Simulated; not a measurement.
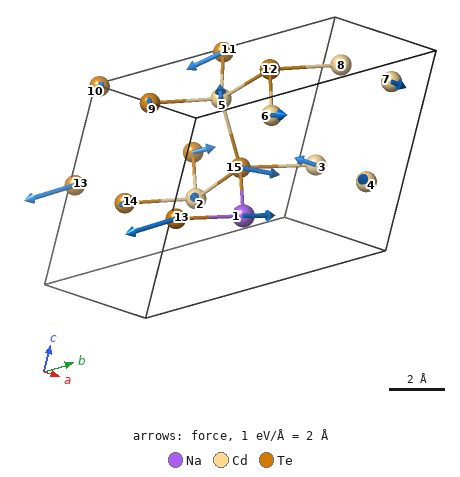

Starting geometry of a defect cell of composition NaCd$_{7}$Te$_{8}$ with the computed forces as blue arrows. A ball-and-stick model of the cell of the calculation, reduced to other axes (origin shifted), seen slightly off an axis. Lengths and directions refer to the drawn axes.

Case: Na on a Cd site (a), charge +0, atoms relaxed at the host's cell.

All numbers below come from DFT PBE, scalar-relativistic, plane waves, PAW. Settings: plane-wave cutoff 420 eV; k-point mesh 3 × 3 × 3; occupations gaussian; smearing width 0.01 eV; collinear spin; atoms relaxed in a fixed cell; force threshold 0.025 eV/Å; at most 45 steps.

What follows when this structure is relaxed?

It isn't relaxed: the largest force vector, on a Te atom, is 1.04 eV/Å. The atoms end up moving mostly along the starting forces (cosine between the two patterns 0.90). The largest move is that of a Te atom, 0.16 Å along [0 2 −1]. Largest moves by element: Te 0.16 Å, Na 0.10 Å, Cd 0.04 Å. The lattice vectors keep their values. Among the contacts that change: Na–Te 2.717 → 2.936 Å, Cd–Te 3.005 → 2.823 Å, Cd–Te 2.955 → 2.821 Å, Cd–Te 2.728 → 2.824 Å. Bond angles that change, for instance: Na–Te–Cd 114.8° → 109.1°, Te–Na–Te 115.6° → 109.9°, Cd–Te–Cd 115.3° → 110.3°. After 3 geometry steps the energy has fallen by 0.256 eV per cell of the calculation. Largest force component: 0.78 eV/Å at the start, 0.0044 eV/Å at the end. The run took 9.3 min on 4 threads of Intel(R) Xeon(R) Processor @ 2.70GHz (shared host), peak memory 3.3 GiB.
